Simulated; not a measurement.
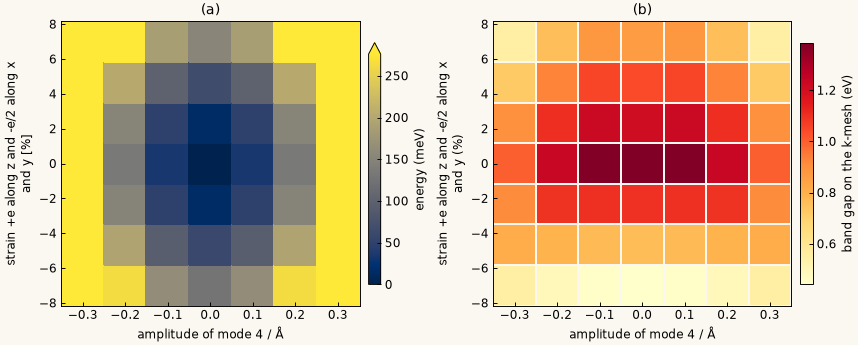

GaP (F-43m, No. 216; 4 atoms in the cell). 
- The energy is mapped over a normal mode and a strain (zone-centre modes of the 4-atom cell of this scan, which folds in the wave vector (0, 1/2, 1/2) of the primitive cell).
- Coordinates scanned: (1) amplitude of mode 4 (101 cm⁻¹), largest displacement in the unstrained cell; (2) strain +e along z and -e/2 along x and y.
- Nothing is relaxed (the pattern is fixed in fractional coordinates).
- The grid has 7 × 7 points; 28 points were computed and 21 follow by symmetry.
- Points are written as (first, second).
- Energies are in meV per cell, from the lowest grid point.
- The calculation used DFT LDA, scalar-relativistic, plane waves, PAW. Settings: cutoff 420 eV, k-mesh 8×8×6 in the order of the run's cell vectors, gaussian smearing 0.05 eV, no spin polarisation.

Panel (a) is the energy and panel (b) the computed band gap on the k-mesh on the same grid.

The picture shows one coloured cell a grid point, one colour for all values above the top of the scale.

How does the band gap on the k-mesh vary over the map, and what is it at the lowest grid point?

Answer. It runs from 0.44 eV at (0.0 Å, −7.00 %) to 1.39 eV at (0.0 Å, 0.00 %). At the lowest grid point, (0.0 Å, 0.00 %), it is 1.39 eV.

| second ↓, first → | −0.3 | −0.2 | −0.1 | 0.0 | 0.1 | 0.2 | 0.3 |
| --- | --- | --- | --- | --- | --- | --- | --- |
| 7.00 | 0.55 | 0.76 | 0.88 | 0.87 | 0.88 | 0.76 | 0.55 |
| 4.67 | 0.72 | 0.93 | 1.05 | 1.04 | 1.05 | 0.93 | 0.72 |
| 2.33 | 0.90 | 1.10 | 1.23 | 1.21 | 1.23 | 1.10 | 0.90 |
| 0.00 | 1.00 | 1.24 | 1.38 | 1.39 | 1.38 | 1.24 | 1.00 |
| −2.33 | 0.91 | 1.09 | 1.10 | 1.10 | 1.10 | 1.09 | 0.91 |
| −4.67 | 0.81 | 0.79 | 0.77 | 0.76 | 0.77 | 0.79 | 0.81 |
| −7.00 | 0.55 | 0.49 | 0.45 | 0.44 | 0.45 | 0.49 | 0.55 |

PAW datasets: the set soft_1.

Run time: the run behind this (4 atoms in its input) took 13 min of wall time on one thread of Arm Neoverse N1. The command was `dft run input.yaml --threads 1 --pin off --max-ram 2048MiB --backend cpu --events-out ev --progress --plain --runs-dir out`. The host was shared with other jobs. The program was a development build.
